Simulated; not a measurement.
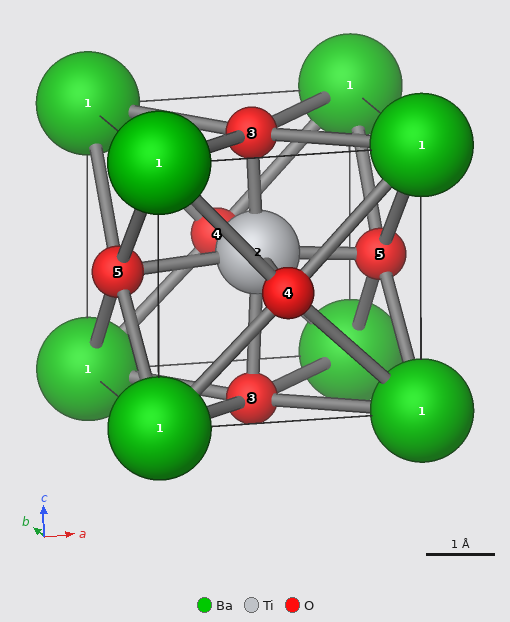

Figure 1. The structure as given in the input (ball-and-stick view of the cell of the calculation, seen slightly off an axis; atoms are numbered from 1 in the order of the input). An atom can appear more than once, as a periodic image.

BaTiO₃: geometry relaxation

System: BaTiO₃ (5 atoms in the cell).
Method: DFT PBE, scalar-relativistic, plane waves, PAW, no spin polarisation.

The structure comes from a database or a generator, so it may or may not be a known phase. Figures and captions count atoms from 1; the log counts them from 0 in places.

The input:
```yaml
crystal:
  lattice:
    - [2.862896467, 1.6528940459, 2.3563485123]
    - [-2.862896467, 1.6528940459, 2.3563485123]
    - [0.0, -3.3057880917, 2.3563485123]
  atoms:
    - { symbol: Ba, position: [0.0050105865, 0.0050105865, 0.0050105865] }
    - { symbol: Ti, position: [0.5191677358, 0.5191677358, 0.5191677358] }
    - { symbol: O, position: [0.4883657726, 0.4883657726, 0.9777901826] }
    - { symbol: O, position: [0.4883657726, 0.9777901826, 0.4883657726] }
    - { symbol: O, position: [0.9777901826, 0.4883657726, 0.4883657726] }
basis:
  ecutwfc: 420
kpoints:
  mp_grid: { grid: [6, 6, 6] }
hamiltonian:
  xc: pbe
scf:
  occupations: { method: gaussian, width: 0.02 }
output:
  forces: true
  stress: true
  eigenvalues: true
  write_density: true
  write_potential: true
  elf: true
  volumetric_format: npy
relax:
  adjacent_minimum: "off"
  f_tol: 0.01
  max_steps: 80
  cell: { stress_tol: 0.05 }
```

Run on 1 thread of Intel Xeon @ 2.90GHz (Ice Lake), 192 GiB of memory available, shared host.

Launch command:
```bash
dft run input.yaml --threads 1 --pin off --max-ram 2560MiB --backend cpu --events-out ev --progress --plain --runs-dir out
```

The program's output:
```
Engine: dft, x86_64-unknown-linux-gnu
Pseudopotentials: kind: paw
Pseudopotential: Ba, paw, valence charge 10, recommended cutoff 420 eV (normal), Ba.paw
Pseudopotential: Ti, paw, valence charge 12, recommended cutoff 420 eV (normal), Ti.paw
Pseudopotential: O, paw, valence charge 6, recommended cutoff 420 eV (normal), O.paw
Functional definition: PBE
  parameter kappa = 0.804
  parameter beta = 0.06672455060314922
  exchange = pbe_x(kappa = kappa, mu = beta*pi^2/3)
  correlation = pbe_c(beta = beta)
Crystal: 5 atoms, lattice volume = 66.902 Å³
Basis set: ecut = 420 eV, 1333 PW (Γ), exchange–correlation on 60×60×60 points (8 copies of the dense FFT grid, shifted against one another)
Bands: 25, of which v1, the nominal top of the filled ones, is band 20 counted from 1 (19 counted from 0)
Symmetry: 6 space group operations
Space group: R3m (ITA 160), of the structure as read, at distance tolerance 4.1e-5 Å
k-points: 32 of 216 (time reversal used)
Non-local potential: Ba, projectors of the file, l = 0: 3, l = 1: 2, l = 2: 2, l = 3: 2
Non-local potential: Ti, projectors of the file, l = 0: 3, l = 1: 2, l = 2: 3, l = 3: 1
Non-local potential: O, projectors of the file, l = 0: 2, l = 1: 2, l = 2: 1
PAW form: soft (Blöchl's): semilocal exchange-correlation on the pseudo side does not see the compensation charge
PAW one-centre angular grid: Ba, 194 points (default); XC on 64 Gauss nodes
PAW one-centre angular grid: Ti, 590 points (default); XC on 64 Gauss nodes
PAW one-centre angular grid: O, 110 points (default); XC on 64 Gauss nodes
Initial density: superposition of atomic densities (neutral atoms: chi_scale 0, normalization atom), corrected by the library's trained network
Initial wavefunctions: pseudopotential atomic-orbital guess
Functional: x = pbe(κ = 0.804, μ = 0.2195149727645171), c = pbe(β = 0.06672455060314922)
SCF iter   1: F=—  HF=-10159.631529 eV  |F-HF|=—  |Δ(HF+E_count)|=         —  Δρ=1.39e-3  dr2=7.50e-4  ethr=1.77e-3  ⟨swp⟩=6.3  Hψ=4059  notcnv=0
preconditioner: auto → Resta (q_TF=auto, 2.504 Å⁻¹)  ε∞=5.6  [insulator: Δε(μ)=2.614 eV  Ē_g=12.035 eV  σ=0.020 eV  W_gap=1.00  n_scr=18 (ndim 8)  ℏωp=25.7 eV  f_vac=0.000  D(μ)=0.00/eV (n_scr^D=0)  ε∞_Penn≈5.6]
SCF iter   2: F=—  HF=-10159.632012 eV  |F-HF|=—  |Δ(HF+E_count)|=   4.83e-4  Δρ=6.96e-4  dr2=1.83e-4  ethr=1.87e-6  ⟨swp⟩=2.0  Hψ=1751  notcnv=0  defer=5
SCF iter   3: F=—  HF=-10159.632241 eV  |F-HF|=—  |Δ(HF+E_count)|=   2.29e-4  Δρ=9.96e-5  dr2=8.48e-6  ethr=4.57e-7  ⟨swp⟩=2.9  Hψ=1405  notcnv=0  defer=8
SCF iter   4: F=—  HF=-10159.632456 eV  |F-HF|=—  |Δ(HF+E_count)|=   2.16e-4  Δρ=3.70e-5  dr2=9.50e-7  ethr=2.12e-8  ⟨swp⟩=2.1  Hψ=1381  notcnv=0  defer=8
iter 5 did not close the SCF: its close was put off for the readings that it lacked (scf_convergence_deferred on its scf_iter line)
SCF iter   5: F=-10159.632457 eV  HF=-10159.632457 eV  |F-HF|=4.56e-8  |Δ(HF+E_count)|=   1.42e-7  Δρ=1.16e-5  dr2=9.60e-8  ethr=2.38e-9  ⟨swp⟩=2.8  Hψ=1414  notcnv=0  defer=8
SCF iter   6: F=-10159.632457 eV  HF=-10159.632457 eV  |F-HF|=1.37e-9  |Δ(HF+E_count)|=  1.82e-12  Δρ=2.54e-6  dr2=2.22e-9  ethr=2.40e-10  ⟨swp⟩=10.1  Hψ=6126  notcnv=0
SCF 1 converged in 6 iterations: F = -10159.632457 eV  dr2 = 2.22e-9
  greatest PAW one-centre occupation: 0.999 electrons in one spin orbital (limit 2), on the Ti atom at site 1 (counted from 0), in its partial waves of l = 0
relax step   1: F+E_penalty+E_count = -10159.63245659 eV  Δ(F+E_penalty+E_count) = +0.000e0 eV  max|allowed force component| = 3.217e-3 eV/Å  Δτ_max = 0.0000 Å  P = +0.021 GPa  Ω = 66.902 Å³  (6 SCF iters, dr2 threshold 1.00e-7 eV, accepted)
Initial density: handed on by an earlier stage of this run
Initial wavefunctions: pseudopotential atomic-orbital guess (no wavefunctions were taken with the density)
iter 1 solved again at ethr=2.34e-8 eV; its pass at ethr=3.10e-3 eV (dr2=9.34e-6 eV) is discarded
SCF iter   1: F=—  HF=-10159.632243 eV  |F-HF|=—  |Δ(HF+E_count)|=         —  Δρ=1.10e-5  dr2=2.28e-8  ethr=2.34e-8  ⟨swp⟩=3.2  Hψ=6535  notcnv=0
preconditioner: auto → Resta (q_TF=auto, 2.504 Å⁻¹)  ε∞=5.5  [insulator: Δε(μ)=2.627 eV  Ē_g=12.049 eV  σ=0.020 eV  W_gap=1.00  n_scr=18 (ndim 8)  ℏωp=25.7 eV  f_vac=0.000  D(μ)=0.00/eV (n_scr^D=0)  ε∞_Penn≈5.5]
SCF iter   2: F=—  HF=-10159.632457 eV  |F-HF|=—  |Δ(HF+E_count)|=   2.14e-4  Δρ=3.49e-6  dr2=2.70e-9  ethr=5.70e-11  ⟨swp⟩=3.1  Hψ=1995  notcnv=0
SCF iter   3: F=—  HF=-10159.632457 eV  |F-HF|=—  |Δ(HF+E_count)|=   1.43e-9  Δρ=2.32e-6  dr2=1.36e-9  ethr=6.74e-12  ⟨swp⟩=1.7  Hψ=822  notcnv=0
iter 4 did not close the SCF: its close was put off for the readings that it lacked (scf_convergence_deferred on its scf_iter line)
SCF iter   4: F=-10159.632457 eV  HF=-10159.632457 eV  |F-HF|=1.27e-11  |Δ(HF+E_count)|=   1.22e-9  Δρ=2.28e-7  dr2=3.41e-11  ethr=3.40e-12  ⟨swp⟩=2.9  Hψ=1556  notcnv=0
iter 5 did not close the SCF: its close was put off for the readings that it lacked (scf_convergence_deferred on its scf_iter line)
SCF iter   5: F=-10159.632457 eV  HF=-10159.632457 eV  |F-HF|=2.36e-11  |Δ(HF+E_count)|=  1.64e-11  Δρ=3.15e-7  dr2=1.53e-11  ethr=1.00e-12  ⟨swp⟩=1.0  Hψ=800  notcnv=0
iter 6 did not close the SCF: its close was put off for the readings that it lacked (scf_convergence_deferred on its scf_iter line)
SCF iter   6: F=-10159.632457 eV  HF=-10159.632457 eV  |F-HF|=1.82e-12  |Δ(HF+E_count)|=  2.00e-11  Δρ=1.78e-7  dr2=5.86e-12  ethr=1.00e-12  ⟨swp⟩=1.0  Hψ=800  notcnv=0
iter 7 did not close the SCF: its close was put off for the readings that it lacked (scf_convergence_deferred on its scf_iter line)
SCF iter   7: F=-10159.632457 eV  HF=-10159.632457 eV  |F-HF|=3.64e-12  |Δ(HF+E_count)|=    0.00e0  Δρ=1.10e-7  dr2=2.30e-12  ethr=1.00e-12  ⟨swp⟩=1.0  Hψ=800  notcnv=0
SCF iter   8: F=-10159.632457 eV  HF=-10159.632457 eV  |F-HF|=0.00e0  |Δ(HF+E_count)|=  3.64e-12  Δρ=5.50e-8  dr2=5.86e-13  ethr=1.00e-12  ⟨swp⟩=4.8  Hψ=3135  notcnv=0
SCF 2 converged in 8 iterations: F = -10159.632457 eV  dr2 = 5.86e-13
relax step   2: F+E_penalty+E_count = -10159.63245659 eV  Δ(F+E_penalty+E_count) = -4.620e-10 eV  max|allowed force component| = 3.223e-3 eV/Å  Δτ_max = 0.0000 Å  P = +0.021 GPa  Ω = 66.902 Å³  stress off target by 2.53e-2 GPa  SCF on the basis re-selected at this cell (its energy is not comparable with the rows above)  (8 SCF iters)
```

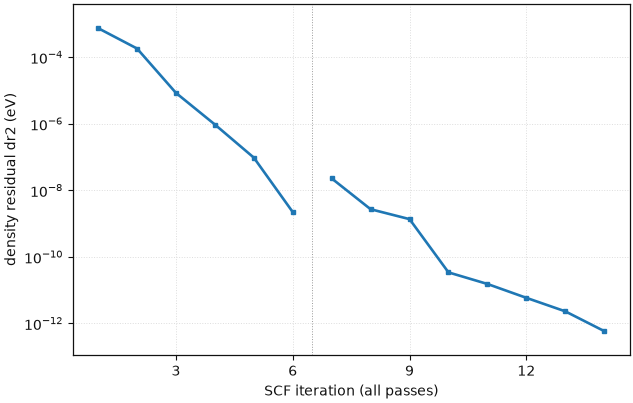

Figure 2. Convergence of the self-consistent field: density residual dr2 against the SCF iteration. The dotted lines part the SCF passes of the relaxation: geometry steps, rejected trials and re-solves on a re-selected basis. The passes take 6 and 8 iterations.

```
basis re-selected at this cell: Δ(F+E_penalty+E_count) = -4.620e-10 eV, ΔP = +0.000 GPa vs the last step (what re-selecting the basis moved, of the pressure what is left beyond the Pulay correction that the steps carried, after the strain that the cell walked since its last selection, with what the two solves' SCF thresholds leave and, on support functions, any second-order correction that the steps lacked; it is no measure of the basis error at this ecutwfc). This SCF's stress stands 2.53e-2 GPa from its target on what of the cell is left free (relax.cell.stress_tol is 5.00e-2 GPa) and its largest allowed force component is 3.22e-3 eV/Å (relax.f_tol is 1.00e-2 eV/Å): within both
SCF converged after 8 iterations
Free energy (F): -10159.632457 eV
Harris-Foulkes:  -10159.632457 eV  (|F-HF|=0.00e0)
Internal energy: -10159.632457 eV  (E = F + TS)
E sigma→0 (E₀):  -10159.632457 eV
Fermi energy:    10.951925 eV
--- Per-component energies (eV) ---
  E_band       = -162.621693
  E_kinetic    = 968.684614
  E_local      = -2182.216527  (includes V_loc(G=0)·N_el)
  E_nonlocal   = 203.917569
  E_hartree    = 850.819608
  E_xc         = -490.848742
  E_vxc        = -545.252974  (∫ρ·V_xc dr)
  E_paw        = -6744.751068  (= ΣΔE_a)
  E_vpaw       = -309.400985  (= ΣTr[D̂ρ^β])
  E_aug_tail   = 0.007377  (compensation charges beyond the density's cutoff)
  E_ewald      = -2765.245288
  E_smearing   = -0.000000  (= −TS)
  E_closure    = 0.000000  (closes the sum)
  Σ components = -10159.632457   (vs F -10159.632457, Δ=0.00e0)
--- Forces (eV/Å), atoms counted from 1 ---
  atom   1  Ba     0.00000000    -0.00000000    -0.00222099
  atom   2  Ti     0.00000000     0.00000000     0.00322369
  atom   3  O      0.00000000     0.00248438    -0.00033343
  atom   4  O      0.00215154    -0.00124219    -0.00033343
  atom   5  O     -0.00215154    -0.00124219    -0.00033343
  max |Σ_I F_I| component: 2.41e-6 eV/Å
--- Stress (GPa, compression-positive) ---
        0.025264       0.000000      -0.000000
       -0.000000       0.025264      -0.000000
        0.000000      -0.000000       0.012944
  P = ⅓ Tr σ = 0.0212 GPa (0.212 kbar)
--- Band table (eV; the first three rows and the last of 32) ---
  k-point 0: bands = ["-46.5636", "-22.8315", "-22.8315", "-22.8289", "-15.0921", "-7.0206", "-6.3586", "-6.3586", "-0.2647", "-0.2646", "-0.2646", "7.4855", "7.4860", "7.4860", "8.2820", "8.2820", "8.6352", "8.9857", "9.1354", "9.1354", "12.2654", "12.2654", "12.4547", "14.1908", "14.1908"]
  k-point 1: bands = ["-46.5635", "-22.8416", "-22.8311", "-22.8291", "-15.0686", "-7.0310", "-6.3511", "-6.3432", "-0.2322", "-0.2299", "-0.1803", "7.0618", "7.4215", "7.4356", "8.0584", "8.0711", "8.4730", "8.6450", "9.0476", "9.1014", "12.2882", "12.5775", "12.5958", "14.1876", "14.7396"]
  k-point 2: bands = ["-46.5631", "-22.8629", "-22.8302", "-22.8284", "-15.0206", "-7.1191", "-6.3361", "-6.2312", "-0.1654", "-0.1575", "-0.0145", "6.2966", "7.2278", "7.2452", "7.7596", "7.7732", "8.1619", "8.2610", "8.7834", "8.8761", "12.3751", "13.0865", "13.2319", "14.1697", "15.3934"]
  k-point 31: bands = ["-46.5616", "-22.8696", "-22.8696", "-22.8666", "-14.8774", "-6.2162", "-6.1912", "-6.1912", "-0.8859", "-0.8859", "-0.8694", "5.4905", "6.2177", "6.2177", "7.3150", "7.3150", "7.3775", "9.6064", "9.6064", "9.6385", "13.8482", "14.0649", "14.0649", "16.1099", "16.1099"]
--- Relaxed structure (1 steps of the walk, 1 accepted, 1 SCFs on fresh bases) ---
  F+E_penalty+E_count = -10159.63245659 eV   max|allowed force component| = 3.223e-3 eV/Å   (the final SCF, on the basis selected at the relaxed cell)
  cell:  # Å, volume = 66.9024 Å³
    - [2.8628964669845747, 1.6528940458922394, 2.3563485122883088]
    - [-2.8628964669845747, 1.6528940458922394, 2.3563485122883088]
    - [0.0, -3.305788091734479, 2.356348512323382]
  atoms:
    - { symbol: Ba, position: [0.005010586500000001, 0.005010586500000001, 0.005010586500000001] }
    - { symbol: Ti, position: [0.5191677358000001, 0.5191677358000001, 0.5191677358] }
    - { symbol: O, position: [0.4883657726000002, 0.4883657726000002, 0.9777901826000002] }
    - { symbol: O, position: [0.4883657726, 0.9777901826, 0.4883657726] }
    - { symbol: O, position: [0.9777901826, 0.4883657726, 0.4883657726] }
```

Trajectory as extended XYZ (Å, eV, eV/Å), 2 frames, from step=1 to step=2:
```
5
Lattice="2.8629 1.6529 2.3563 -2.8629 1.6529 2.3563 0.0000 -3.3058 2.3563" Properties=species:S:1:pos:R:3:forces:R:3 step=1 energy=-10159.63246 pressure_GPa=0.02
Ba    0.0000    0.0000    0.0354    0.0000   0.0000  -0.0022
Ti    0.0000    0.0000    3.6700    0.0000   0.0000   0.0032
O     0.0000   -1.6179    4.6055    0.0000   0.0025  -0.0003
O    -1.4012    0.8090    4.6055    0.0022  -0.0012  -0.0003
O     1.4012    0.8090    4.6055   -0.0022  -0.0012  -0.0003
5
Lattice="2.8629 1.6529 2.3563 -2.8629 1.6529 2.3563 0.0000 -3.3058 2.3563" Properties=species:S:1:pos:R:3:forces:R:3 step=2 energy=-10159.63246 pressure_GPa=0.02
Ba    0.0000    0.0000    0.0354    0.0000   0.0000  -0.0022
Ti    0.0000    0.0000    3.6700    0.0000   0.0000   0.0032
O     0.0000   -1.6179    4.6055    0.0000   0.0025  -0.0003
O    -1.4012    0.8090    4.6055    0.0022  -0.0012  -0.0003
O     1.4012    0.8090    4.6055   -0.0022  -0.0012  -0.0003
```

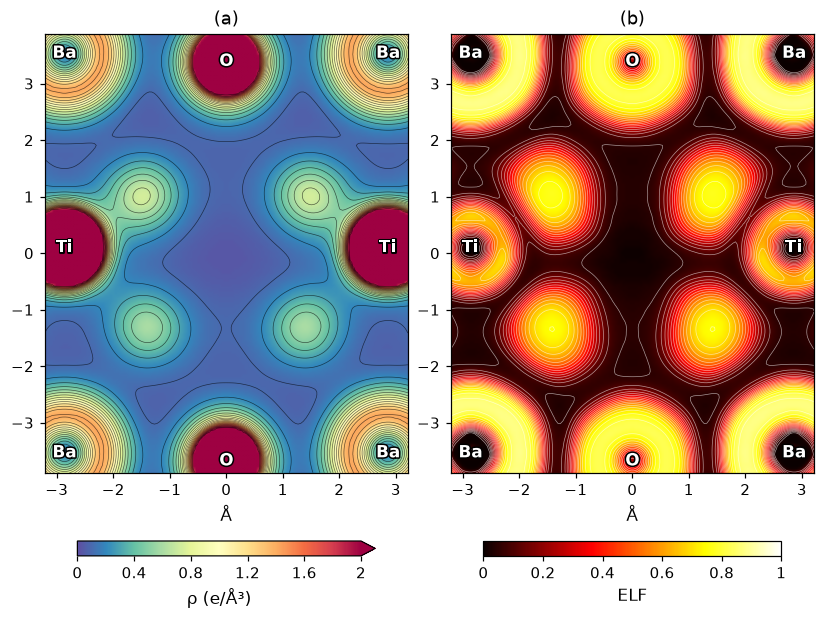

Figure 3. (a) valence charge density (pseudo); (b) ELF on the (010) plane of the conventional cell. Away from the nuclei the density in this plane falls to 0.03 e/Å³ at its lowest. The strong features right at Ba and Ti lie inside the PAW spheres (semicore, d or f shells) and say nothing about bonding. The plotted fields are those of the smooth pseudo-waves, so they aren't physical inside the PAW spheres.

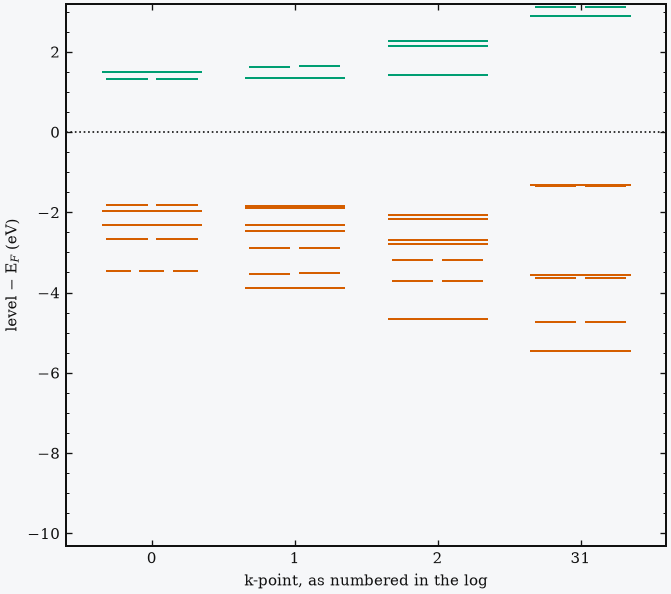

Figure 4. Kohn–Sham levels near the Fermi level (dotted) at the few k-points that the log prints; levels within 0.02 eV of each other stand side by side. Among these points the highest filled and lowest empty levels are 2.63 eV apart, which is the gap on the mesh.

Key numbers:

- outcome: converged
- space group (tolerance 0.01 Å): R3m (160)
- electrons treated: 40
- free energy: −10159.6325 eV
- Fermi energy: 10.952 eV
- gap on the k-point mesh: 2.63 eV
- pressure: 0.02 GPa
- final volume: 66.90 Å³
- largest force (length of the vector) at the end: 0.003 eV/Å
- final cell: a = 4.060 Å, b = 4.060 Å, c = 4.060 Å, α = 89.69°, β = 89.69°, γ = 89.69°
- wall time: 13 s
- peak memory: 0.42 GiB
